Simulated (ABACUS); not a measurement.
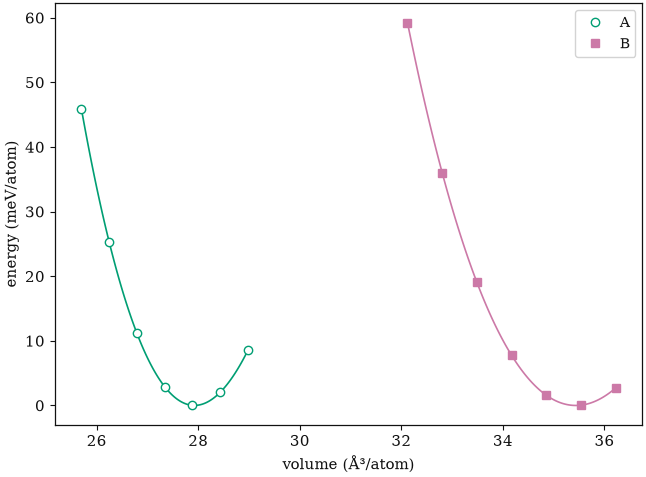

The figure compares two calculations of the energy against volume, each curve from its own zero. The first is for LaSb, space group Fm-3m (No. 225).

The cell holds 2 atoms.

Calculation (ABACUS 3.10.1): DFT in plane waves or numerical atomic orbitals with pseudopotentials, no spin polarisation; energies at scaled volumes of the given cell, shape and fractions fixed, counted from the fit's minimum, third-order Birch-Murnaghan fit. Level: PBE.

- k mesh: 7×7×7
- occupations: Fermi–Dirac
- smearing width: 0.05 eV
- potentials: PseudoDojo NC SR 0.4.1 PBE standard
- wave cutoff: 1510 eV
- density cutoff: 6041 eV
- program settings: basis DZP

In the second, Sb is replaced by P on all its sites, which gives LaP in the same structure.

**Which of A and B is the second calculation, and what did the change do?**

A. The equilibrium volume falls from 35.44 to 27.93 Å³/atom (−21 %) and the bulk modulus rises from 51.8 to 72.9 GPa (+41 %).

For both, limits of the calculation: home made orbitals.

V0 and the bulk modulus come from third-order Birch–Murnaghan fits.

Run times: 16 timed runs behind this (PBE equation of state; inputs of 2 atoms) took 4 to 60 s of wall time each (median 8.1 s), on 4 MPI ranks of Intel Xeon Platinum 8581C (Emerald Rapids) or Intel Xeon at 2.8 GHz (Skylake/Cascade Lake). Launch command: `OMP_NUM_THREADS=1 mpirun -np 4 abacus > log`. The hosts were shared with other jobs, which can slow a run.
